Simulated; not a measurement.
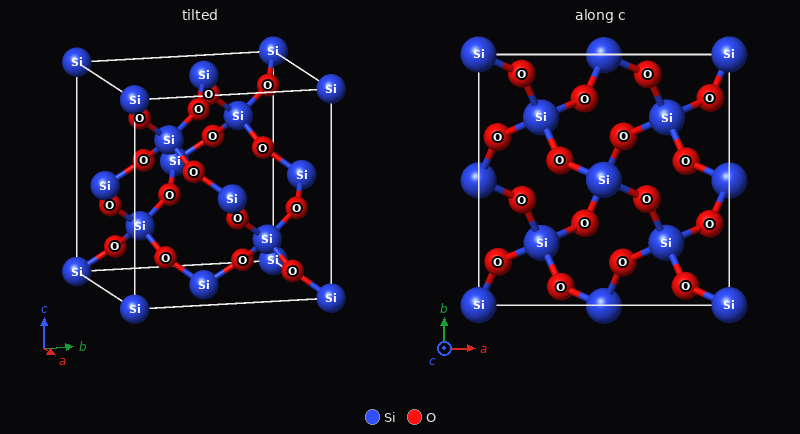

Ball-and-stick representation of a periodic structure, projected slightly off an axis and along the c axis. The frame is the unit cell; atoms at its boundary are shown with their periodic copies.

SiO$_{2}$, a = 7.05 Å, b = 7.05 Å, c = 7.34 Å, α = 90.00°, β = 90.00°, γ = 90.00°.

Calculation details: unnamed code, DFT PBEsol, scalar-relativistic, plane waves, PAW; plane waves to 420 eV, k-point mesh 2×2×2, Gaussian smearing of 0.02 eV, no spin polarisation.

### What does the calculation say: metal or gapped?

An insulator at this level, with a gap of 6.78 eV on the k-mesh (the true edges may lie between mesh points, so the gap can be somewhat smaller).

It derives from a structure listed in the Materials Project. The atoms were relaxed in a fixed cell with DFT PBEsol, scalar-relativistic, plane waves, PAW.

Cost: the PBEsol relaxation behind this (24 atoms in its input) took 11 s (wall time) on 8 threads of Arm Neoverse V1, with a peak memory of 0.87 GiB. The host was shared, so the time is rough. The program was a development build.
